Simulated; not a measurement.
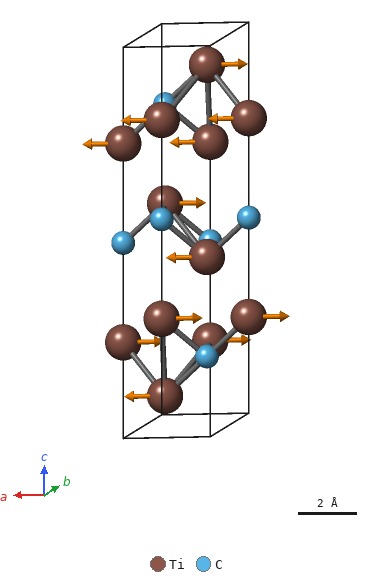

The lowest optical mode of a crystal of Ti2C, space group R-3m (No. 166), at the zone centre. Displacements are drawn as orange arrows; their common scale and sign are arbitrary. Style: ball-and-stick. Shown: the conventional cell (3 times the calculation's cell), from a free direction. Lengths and directions refer to the drawn axes.

The calculation used DFT PBEsol, scalar-relativistic, plane waves, PAW.

Input
```yaml
crystal:
  lattice:
    - [1.5266989112, 0.8814400273, 4.7828928205]
    - [-1.5266989112, 0.8814400273, 4.7828928205]
    - [0.0, -1.7628800547, 4.7828928204]
  atoms:
    - { symbol: Ti, position: [0.2457685063, 0.2457685063, 0.2457685063] }
    - { symbol: Ti, position: [0.7542314937, 0.7542314937, 0.7542314937] }
    - { symbol: C, position: [0.5, 0.5, 0.5] }
basis:
  ecutwfc: 420
kpoints:
  mp_grid: { grid: [18, 18, 18] }
hamiltonian:
  xc: pbesol
scf:
  occupations: { method: fermi_dirac, width: 0.15 }
output:
  eigenvalues: true
phonons:
  method: dfpt
  eigenvectors: true
```

Command:
```bash
dft run input.yaml --threads 1 --pin off --max-ram 3072MiB --backend cpu --events-out ev --progress --plain --runs-dir out
```

The frequencies depend somewhat on the k-mesh and the smearing.

**Is the structure stable against all modes at this point?**

Yes: this softest mode has a real frequency, and so have all others here. That speaks for this wave vector alone: the rest of the zone isn't judged here. This is the E_g mode (doubly degenerate; one member of the set is drawn) at 270 cm⁻¹, the lowest optical level, Raman-active by symmetry. The C atoms stay at rest; atoms of one kind move against one another, with no net shift of their sublattice.
